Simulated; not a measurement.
Input file:

```
crystal:
  lattice:
    - [0.0, 3.182, 3.182]
    - [3.182, 0.0, 3.182]
    - [3.182, 3.182, 0.0]
  atoms:
    - { symbol: In, position: [0.25, 0.25, 0.25] }
    - { symbol: In, position: [0.75, 0.75, 0.75] }
    - { symbol: Pt, position: [0.0, 0.0, 0.0] }
basis:
  ecutwfc: 420
kpoints:
  mp_grid: { grid: [12, 12, 12] }
hamiltonian:
  xc: pbesol
scf:
  occupations: { method: gaussian, width: 0.1 }
output:
  forces: true
  stress: true
  eigenvalues: true
  write_density: true
  write_potential: true
  elf: true
  volumetric_format: npy
relax:
  adjacent_minimum: "off"
  f_tol: 0.005
  max_steps: 80
  cell: { stress_tol: 0.05 }
```

Run with:

```sh
dft run input.yaml --threads 1 --pin off --max-ram 2560MiB --backend cpu --events-out ev --progress --plain --runs-dir out
```

Below, planes, directions and counts refer to the conventional cell (a = 6.37 Å, b = 6.37 Å, c = 6.37 Å, α = 90.00°, β = 90.00°, γ = 90.00°).

The fields are those of the run's last geometry, not of the input's.

Space group Fm-3m.

Computed with DFT PBEsol, scalar-relativistic, plane waves, PAW.

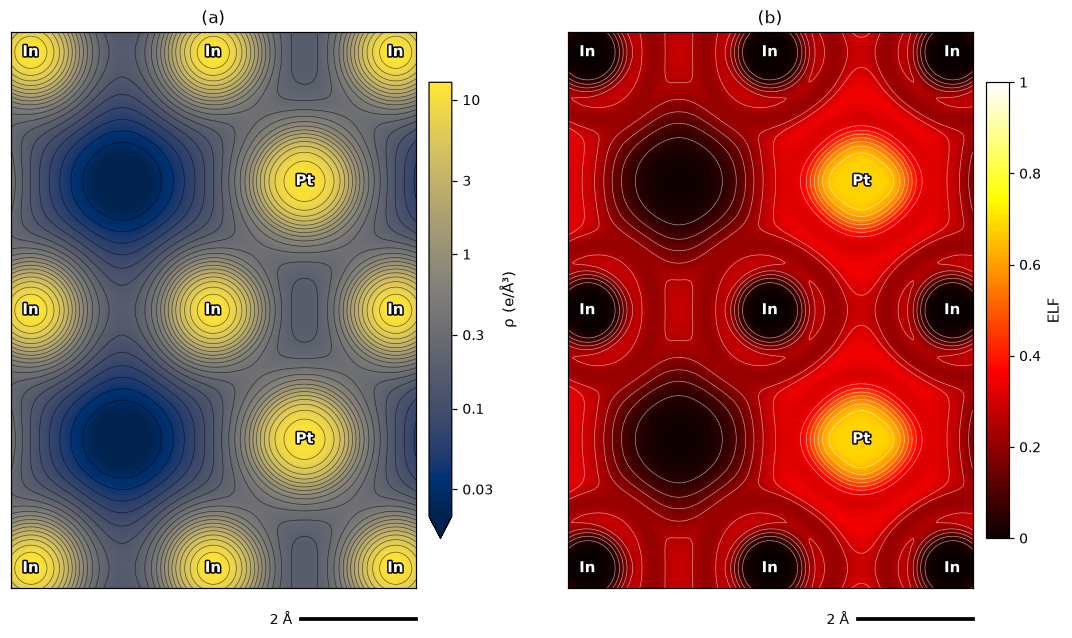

In2Pt. (a) valence charge density (pseudo); (b) electron localisation function on the (011) plane of the conventional cell.

The density is the valence pseudo-density of a PAW calculation; it isn't the true density close to the nuclei.

> What do the fields say about this system?

The section cuts through In and Pt sites.
In–Pt (2.76 Å): ρ is about 0.35 e/Å³ halfway; the ELF is about 0.35 at the midpoint.
Between the atoms the lowest density in this plane is 0.02 e/Å³.
The features right at Pt lie inside the PAW spheres, where the map follows smoothed inner orbitals and isn't to be read closely.

> Metal or insulator at this level of theory?

It has no gap at the Fermi level at this level of theory.

A run of the PBEsol cell relaxation behind this (3 atoms in its input) took 11 s (wall time) on one thread (processor not recorded). The program was a development build.
